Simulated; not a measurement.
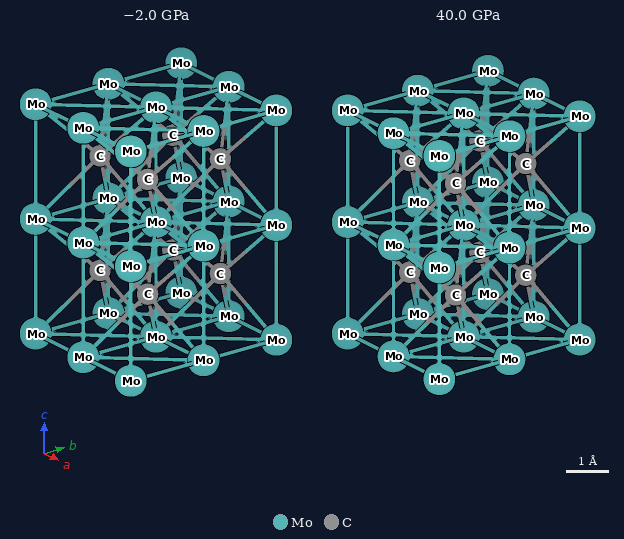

Solid MoC (set up in P-6m2), relaxed (cell and atoms) at several target pressures. The picture shows the first and the last member. The picture is a ball-and-stick view of the cell of the calculation, repeated 2 × 2 × 2 with one cell outlined, seen slightly off an axis.

Computed with an electronic-structure code: DFT PBE, scalar-relativistic, plane waves, PAW. Settings: plane-wave cutoff 420 eV; k-point mesh 18 × 18 × 14; occupations gaussian; smearing width 0.1 eV; no spin polarisation; cell and atoms relaxed; force threshold 0.008 eV/Å.

```tsv
pressure (GPa)	volume (Å³/atom)	a (Å)	c (Å)
−2.0	10.463	2.923	2.828
0.0	10.401	2.916	2.824
2.0	10.342	2.910	2.820
5.0	?	?	?
10.0	10.122	2.888	2.803
20.0	9.877	2.862	2.785
40.0	9.462	2.817	2.753
```

### Estimate the missing row from the others, and compare with the calculation.

Murnaghan's form V = V₀(1 + B′P/B₀)^(−1/B′), with V₀ = 10.401 Å³ from the row at zero pressure, fits the other rows with B₀ = 348 GPa and B′ = 3.98 (largest miss 0.001 Å³). At 5.0 GPa it gives 10.401 × (1 + 3.98 × 5.0/348)^(−1/3.98) = 10.257 Å³ per atom. The calculation gives 10.256 Å³/atom (a = 2.902 Å, c = 2.813 Å). The estimate is 0.001 Å³/atom too high. From the first member to the last: Mo–Mo 2.923 → 2.817 Å, Mo–Mo 2.828 → 2.753 Å, C–Mo 2.202 → 2.131 Å.

The whole series:

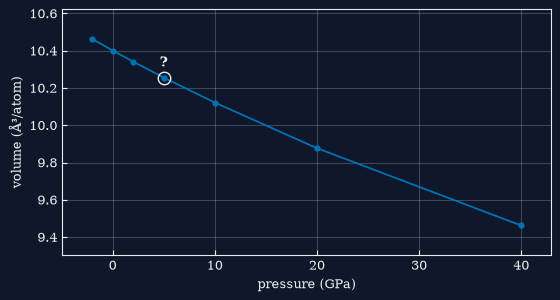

Run times: 7 of the runs behind this (inputs of 2 atoms) took 42 to 72 s of wall time each (median 51 s), on one thread (processor not recorded). For example: PBE cell relaxation, 55 s. The program was a development build.
